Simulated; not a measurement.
## Single-point calculation, with input and output: PtTe$_{2}$ (part 1 of 2)

System: PtTe$_{2}$ (P-3m1, 3 atoms in the cell).
Method: DFT LDA+U+J, spin-orbit coupling, plane waves, PAW, U = 7 eV, J = 0.9 eV on Pt atom 3 d.

The structure derives from an entry of the Crystallography Open Database. It belongs to a series of runs on one base structure; here: from atoms, default search. Figures and captions count atoms from 1; the log counts them from 0 in places.

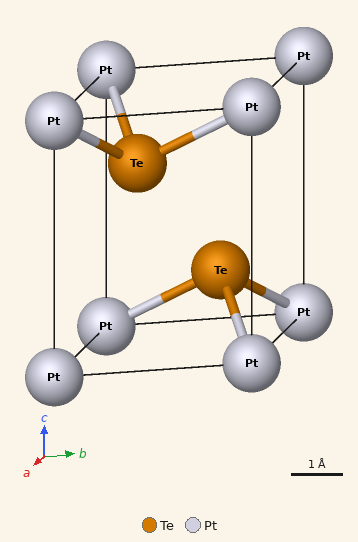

*The input geometry (ball-and-stick view of the cell of the calculation, seen slightly off an axis).*

## Summary

- outcome: converged
- space group (tolerance 0.01 Å): P-3m1 (164)
- electrons treated: 50
- free energy: −25936.5950 eV
- Fermi energy: 13.478 eV
- gap on the k-point mesh: none (metallic)
- net moment of the cell: 0.00 μB
- integrated absolute moment: 0.00 μB
- pressure: 1.39 GPa
- largest force (length of the vector): 0.647 eV/Å
- hardware: 4 threads of Arm Neoverse V1, 24 GiB of memory available, shared host
- wall time: 29 s (CPU time 1.8 min)
- peak memory: 0.83 GiB

Warnings of the run: some starting moments were not kept; the SCF threshold is looser than advised for the printed stress.

## Input
```yaml
crystal:
  lattice:
    - [4.01799945, 0.0, 0.0]
    - [-2.00899973, 3.4796896, 0.0]
    - [0.0, 0.0, 5.21199933]
  atoms:
    - { symbol: Te, position: [0.3333333333, 0.6666666667, 0.25] }
    - { symbol: Te, position: [0.6666666667, 0.3333333333, 0.75] }
    - { symbol: Pt, position: [0.0, 0.0, 0.0], spin: 4.0, spin_axis: [0.0, 0.0, 1.0] }
basis:
  ecutwfc: 420
  ecutrho_ratio: 4
kpoints:
  mp_grid: { grid: [6, 6, 4] }
hamiltonian:
  xc: lda
  hubbard: { sites: [{ site: 2, l: d, u: 7.0, j: 0.9 }] }
scf:
  occupations: { method: gaussian, width: 0.05 }
output:
  forces: true
  stress: true
  eigenvalues: true
  populations: true
  hubbard: { sites: [{ site: 2, l: d }] }
  write_density: true
  write_potential: true
  elf: true
  volumetric_format: npy
magnetization:
  noncollinear: true
  spin_orbit: true
```

Run as:
```bash
dft run input.yaml --threads 4 --pin off --max-ram 6144MiB --backend cpu --events-out ev --progress --plain --runs-dir out
```

## The program's output
```
Warning: output.stress: scf.convergence.dr2_threshold = 1e-7 eV (the SCF's general default) is looser than the 3e-10 eV advised for a printed stress (1e-10 eV for each atom of the cell: 3). What an SCF threshold leaves in a stress goes as its square root, and in the free energy as the threshold itself, and one threshold admits the most on a small cell: of the crystals measured, under no hybrid functional and no lock of the moments, on runs that ended without the residual-converged pass, on stresses that held no estimate of that error, the worst erred by over 100 MPa in a component at 1e-7 eV an atom and by under 5 at 1e-10. Set scf.convergence.dr2_threshold to 3e-10 eV or tighter. The threshold is an SCF's pass mark: one that does not reach it within its budget of iterations ends unconverged, or closes short of it on a stop that the run arms, and scf.convergence.dr2_threshold's page says what that costs each kind of run
Te: projections on atomic orbitals take those of the free atom [Kr] 4d10 5s2 5p4, of charge +0.00 (hamiltonian.pseudopotentials.projection_atoms); the dataset's partial waves leave at most 2.3e-7 of an orbital's norm unspanned inside its sphere
Pt: projections on atomic orbitals take those of the free atom [Kr 4d10 4f14] 5s2 5p6 5d9 6s1, of charge +0.00 (hamiltonian.pseudopotentials.projection_atoms); the dataset's partial waves leave at most 4.2e-6 of an orbital's norm unspanned inside its sphere
Engine: dft, aarch64-unknown-linux-gnu
Pseudopotentials: kind: paw_fr
Pseudopotential: Te, paw_fr, valence charge 16, recommended cutoff 420 eV (normal), Te.paw#standard-fr
Pseudopotential: Pt, paw_fr, valence charge 18, recommended cutoff 420 eV (normal), Pt.paw#standard-fr
Functional definition: SPW92
  exchange = slater_x
  correlation = pw_c
Crystal: 3 atoms, lattice volume = 72.871 Å³
Basis set: ecut = 420 eV, 1409 PW (Γ)
Bands: 60, of which v1, the nominal top of the filled ones, is band 50 counted from 1 (49 counted from 0)
Symmetry: 6 space group operations + 6 with time reversal
Magnetic group: BNS 164.89 (UNI 1319), of the structure as read, at distance tolerance 4.2e-5 Å
k-points: 24 of 144 (time reversal used)
Projection manifold: j_resolved (fully-relativistic pseudo-atomic orbitals)
Non-local potential: Te, projectors of the file, l = 0: 2, l = 1: 4, l = 2: 4, l = 3: 4
Non-local potential: Pt, projectors of the file, l = 0: 3, l = 1: 4, l = 2: 4, l = 3: 2
PAW form: soft (Blöchl's): semilocal exchange-correlation on the pseudo side does not see the compensation charge
PAW frozen core: Te, regenerated for the run's functional, and the local potential with it (the file was generated under x = pbe(κ = 0.804, μ = 0.2195149727645171), c = pbe(β = 0.06672455060314922))
PAW frozen core: Pt, regenerated for the run's functional, and the local potential with it (the file was generated under x = pbe(κ = 0.804, μ = 0.2195149727645171), c = pbe(β = 0.06672455060314922))
PAW one-centre angular grid: Te, 590 points (default); XC on 64 Gauss nodes
PAW one-centre angular grid: Pt, 590 points (default); XC on 64 Gauss nodes
Initial density: superposition of atomic densities (chi_scale 0.1, normalization cell)
Starting moments: Σ|m| = 4 μB on 1 of 3 sites
Initial wavefunctions: pseudopotential atomic-orbital guess
Functional: x = slater, c = lda
iter 1 solved again at ethr=2.04e-3 eV; its pass at ethr=3.10e-3 eV (dr2=1.02e0 eV) is discarded
SCF iter   1: F=—  HF=-25932.907437 eV  |F-HF|=—  |Δ(HF+E_count)|=         —  Δρ=1.85e-1  dr2=1.02e0  dr2_m=5.71e0  ethr=2.04e-3  |M|=5.10e-1 ∫|m|=1.12e0 μB  |m|>n=0.0e0 m-floor=0.0e0 τ_xc=5.1e-33  β_m=0.30  ⟨swp⟩=1.5  Hψ=8731  notcnv=0
preconditioner: auto → Kerker (q_TF=auto, 2.562 Å⁻¹)  [metal: Δε(μ)=0.023 eV  Ē_g=9.631 eV  σ=0.050 eV  W_gap=0.25  n_scr=22 (ndim 8)  ℏωp=20.4 eV  f_vac=0.006  D(μ)=2.17/eV (n_scr^D=20)]
spin=Noncollinear: Kerker preconditioning applied to the charge; magnetization (m_x, m_y, m_z) channels mix plain (no charge-response kernel on spin).
SCF iter   2: F=—  HF=-25934.429010 eV  |F-HF|=—  |Δ(HF+E_count)|=    1.52e0  Δρ=1.39e-1  dr2=2.84e-1  dr2_m=3.25e0  ethr=2.04e-3  |M|=4.31e-1 ∫|m|=8.36e-1 μB  |m|>n=0.0e0 m-floor=0.0e0 τ_xc=1.2e-19  β_m=0.30  ⟨swp⟩=2.1  Hψ=1890  notcnv=0
preconditioner: auto → Resta (q_TF=auto, 2.562 Å⁻¹)  ε∞=5.4  [insulator: Δε(μ)=0.062 eV  Ē_g=9.749 eV  σ=0.050 eV  W_gap=0.56  n_scr=22 (ndim 8)  ℏωp=20.4 eV  f_vac=0.007  D(μ)=1.99/eV (n_scr^D=20)  ε∞_Penn≈5.4]
spin=Noncollinear: Resta preconditioning applied to the charge; magnetization (m_x, m_y, m_z) channels mix plain (no charge-response kernel on spin).
SCF iter   3: F=—  HF=-25935.354838 eV  |F-HF|=—  |Δ(HF+E_count)|=   9.26e-1  Δρ=1.05e-1  dr2=1.26e-1  dr2_m=1.84e0  ethr=5.67e-4  |M|=3.29e-1 ∫|m|=6.75e-1 μB  |m|>n=0.0e0 m-floor=0.0e0 τ_xc=2.1e-19  β_m=0.30  ⟨swp⟩=2.1  Hψ=2078  notcnv=0  defer=101
SCF iter   4: F=—  HF=-25935.875395 eV  |F-HF|=—  |Δ(HF+E_count)|=   5.21e-1  Δρ=7.70e-2  dr2=2.35e-3  dr2_m=9.91e-1  ethr=2.52e-4  |M|=3.13e-1 ∫|m|=5.74e-1 μB  |m|>n=0.0e0 m-floor=0.0e0 τ_xc=2.6e-19  β_m=0.30  ⟨swp⟩=3.0  Hψ=2136  notcnv=0  defer=102
SCF iter   5: F=—  HF=-25936.172321 eV  |F-HF|=—  |Δ(HF+E_count)|=   2.97e-1  Δρ=5.77e-2  dr2=5.93e-3  dr2_m=5.56e-1  ethr=4.70e-6  |M|=2.94e-1 ∫|m|=4.81e-1 μB  |m|>n=0.0e0 m-floor=0.0e0 τ_xc=2.6e-19  β_m=0.30  ⟨swp⟩=3.1  Hψ=3150  notcnv=0  defer=100
SCF iter   6: F=—  HF=-25936.338361 eV  |F-HF|=—  |Δ(HF+E_count)|=   1.66e-1  Δρ=4.32e-2  dr2=3.93e-3  dr2_m=3.12e-1  ethr=4.70e-6  |M|=2.64e-1 ∫|m|=4.20e-1 μB  |m|>n=0.0e0 m-floor=0.0e0 τ_xc=2.5e-19  β_m=0.30  ⟨swp⟩=2.8  Hψ=2865  notcnv=0  defer=99
SCF iter   7: F=—  HF=-25936.431421 eV  |F-HF|=—  |Δ(HF+E_count)|=   9.31e-2  Δρ=3.32e-2  dr2=2.32e-4  dr2_m=1.84e-1  ethr=4.70e-6  |M|=2.24e-1 ∫|m|=3.56e-1 μB  |m|>n=0.0e0 m-floor=0.0e0 τ_xc=2.3e-19  β_m=0.30  ⟨swp⟩=2.1  Hψ=2766  notcnv=0  defer=101
SCF iter   8: F=—  HF=-25936.489208 eV  |F-HF|=—  |Δ(HF+E_count)|=   5.78e-2  Δρ=2.59e-2  dr2=3.19e-3  dr2_m=1.12e-1  ethr=4.65e-7  |M|=1.76e-1 ∫|m|=2.97e-1 μB  |m|>n=0.0e0 m-floor=0.0e0 τ_xc=2.0e-19  β_m=0.30  ⟨swp⟩=3.0  Hψ=2851  notcnv=0  defer=101
Mixer restart at iter 8: flushing history
spin-set hold released at iteration 8 (site moments contracting): the magnetisation degrees of freedom join the quasi-Newton model from the next iteration; the mixer history was flushed
SCF iter   9: F=—  HF=-25936.525548 eV  |F-HF|=—  |Δ(HF+E_count)|=   3.63e-2  Δρ=2.03e-2  dr2=1.92e-3  dr2_m=6.87e-2  ethr=4.65e-7  |M|=1.37e-1 ∫|m|=2.52e-1 μB  |m|>n=0.0e0 m-floor=0.0e0 τ_xc=1.5e-19  β_m=0.61  ⟨swp⟩=2.9  Hψ=2765  notcnv=0  defer=102
SCF iter  10: F=—  HF=-25936.590675 eV  |F-HF|=—  |Δ(HF+E_count)|=   6.51e-2  Δρ=2.61e-3  dr2=4.14e-4  dr2_m=1.15e-3  ethr=4.65e-7  |M|=4.72e-2 ∫|m|=8.11e-2 μB  |m|>n=0.0e0 m-floor=0.0e0 τ_xc=2.6e-20  β_m=0.82  ⟨swp⟩=3.3  Hψ=3278  notcnv=0  defer=102
SCF iter  11: F=—  HF=-25936.594329 eV  |F-HF|=—  |Δ(HF+E_count)|=   3.65e-3  Δρ=1.05e-3  dr2=6.36e-4  dr2_m=1.91e-4  ethr=4.65e-7  |M|=3.34e-2 ∫|m|=4.18e-2 μB  |m|>n=0.0e0 m-floor=0.0e0 τ_xc=7.0e-21  β_m=0.79  ⟨swp⟩=2.8  Hψ=2866  notcnv=0  defer=105
SCF iter  12: F=—  HF=-25936.594760 eV  |F-HF|=—  |Δ(HF+E_count)|=   4.30e-4  Δρ=5.21e-4  dr2=3.70e-5  dr2_m=4.84e-5  ethr=4.65e-7  |M|=2.08e-2 ∫|m|=2.44e-2 μB  |m|>n=0.0e0 m-floor=0.0e0 τ_xc=2.7e-21  β_m=0.83  ⟨swp⟩=2.1  Hψ=2481  notcnv=0  defer=105
SCF iter  13: F=—  HF=-25936.594942 eV  |F-HF|=—  |Δ(HF+E_count)|=   1.83e-4  Δρ=1.88e-4  dr2=1.71e-6  dr2_m=6.75e-6  ethr=7.39e-8  |M|=8.47e-3 ∫|m|=9.18e-3 μB  |m|>n=0.0e0 m-floor=0.0e0 τ_xc=5.2e-22  β_m=0.91  ⟨swp⟩=2.5  Hψ=2547  notcnv=0  defer=105
SCF iter  14: F=—  HF=-25936.594965 eV  |F-HF|=—  |Δ(HF+E_count)|=   2.27e-5  Δρ=3.31e-5  dr2=8.31e-7  dr2_m=2.63e-7  ethr=3.41e-9  |M|=3.07e-4 ∫|m|=9.59e-4 μB  |m|>n=0.0e0 m-floor=0.0e0 τ_xc=1.2e-23  β_m=0.92  ⟨swp⟩=3.0  Hψ=2759  notcnv=0  defer=105
SCF iter  15: F=—  HF=-25936.594966 eV  |F-HF|=—  |Δ(HF+E_count)|=   3.41e-7  Δρ=1.09e-5  dr2=2.81e-8  dr2_m=3.66e-8  ethr=2.00e-10  |M|=2.28e-4 ∫|m|=3.62e-4 μB  |m|>n=0.0e0 m-floor=0.0e0 τ_xc=2.3e-24  β_m=0.96  ⟨swp⟩=14.4  Hψ=11181  notcnv=0
SCF iter  16: F=—  HF=-25936.594966 eV  |F-HF|=—  |Δ(HF+E_count)|=   9.83e-8  Δρ=2.98e-6  dr2=4.11e-9  dr2_m=4.34e-9  ethr=5.62e-11  |M|=1.22e-4 ∫|m|=1.82e-4 μB  |m|>n=0.0e0 m-floor=0.0e0 τ_xc=4.1e-25  β_m=0.98  ⟨swp⟩=8.2  Hψ=8482  notcnv=0
SCF iter  17: F=—  HF=-25936.594966 eV  |F-HF|=—  |Δ(HF+E_count)|=   1.60e-8  Δρ=8.96e-7  dr2=2.75e-10  dr2_m=2.10e-10  ethr=8.22e-12  |M|=3.00e-5 ∫|m|=3.49e-5 μB  |m|>n=0.0e0 m-floor=0.0e0 τ_xc=1.5e-26  β_m=0.99  ⟨swp⟩=7.2  Hψ=7419  notcnv=0
SCF iter  18: F=-25936.594966 eV  HF=-25936.594966 eV  |F-HF|=7.28e-12  |Δ(HF+E_count)|=  4.80e-10  Δρ=3.89e-7  dr2=2.69e-11  dr2_m=2.77e-11  ethr=1.00e-12  |M|=1.51e-5 ∫|m|=1.58e-5 μB  |m|>n=0.0e0 m-floor=0.0e0 τ_xc=2.5e-28  ⟨swp⟩=6.2  Hψ=6229  notcnv=0
WARN: the starting moments were not kept: the SCF closed with an absolute magnetisation of 1.5e-5 μB, where they sum to 4 μB in size (1 site). That is at most 0.1 of that sum. Measured as dr2_m measures the in/out step, that magnetisation stands 3.7e-11 eV from none, at or under the dr2_threshold of 1.0e-7 eV: it is no larger than a step whose dr2_m would equal this threshold. The system may hold no moment; this SCF shows only that its start led to no more than that. To try another start: raise the starting moments (crystal.atoms[].spin, magnetization.per_species, magnetization.initial_magnetization, or on a non-collinear deck that types none of these the spinor_matrix: blocks that start its atoms; where the total moment is fixed, keep their sum and leave initial_magnetization as it is; typed ones take the place of any that the run laid by itself, positive ones on a crystal's lanthanoids without a Hubbard term where scf.initial_density.shell_occupations: [] is typed) or, if the notice of its spin-set hold's release reads "site moments contracting" or "site moments show no strong build", lengthen the hold (scf.mixing.spin_hold: { on: { confirm: 4 } }). Each may lead to a state that holds a moment. A second SCF, from the converged charge density, with the starting moments and any scf.initial_density.shell_occupations laid on it anew, would have followed, and was not run: the deck does not ask for one (magnetization.retry_lost_moments is false, the default). To let it run, set magnetization.retry_lost_moments: true and run the deck again, where that key's refused combinations let it; where memory then withholds it, that run's warning says so.
SCF 1 converged in 18 iterations: F = -25936.594966 eV  dr2 = 2.69e-11
  greatest PAW one-centre occupation: 1.000 electrons in one spin orbital (limit 2), on the Pt atom at site 2 (counted from 0), in its partial waves of l = 0
```

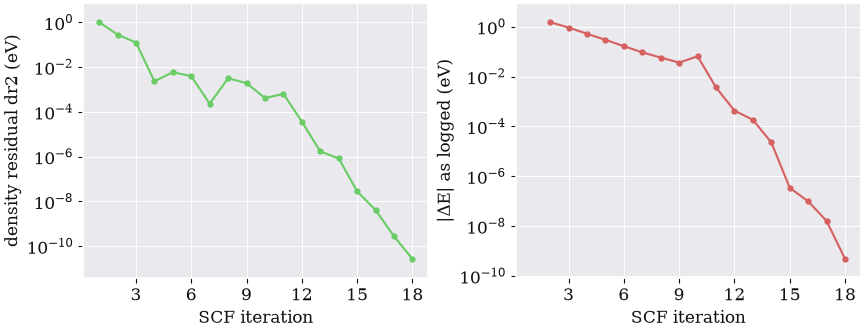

*Convergence of the self-consistent field: density residual dr2 and size of the energy change against the SCF iteration.*

The residual falls unevenly and jumps up by a factor of two or more 2 times on the way down.
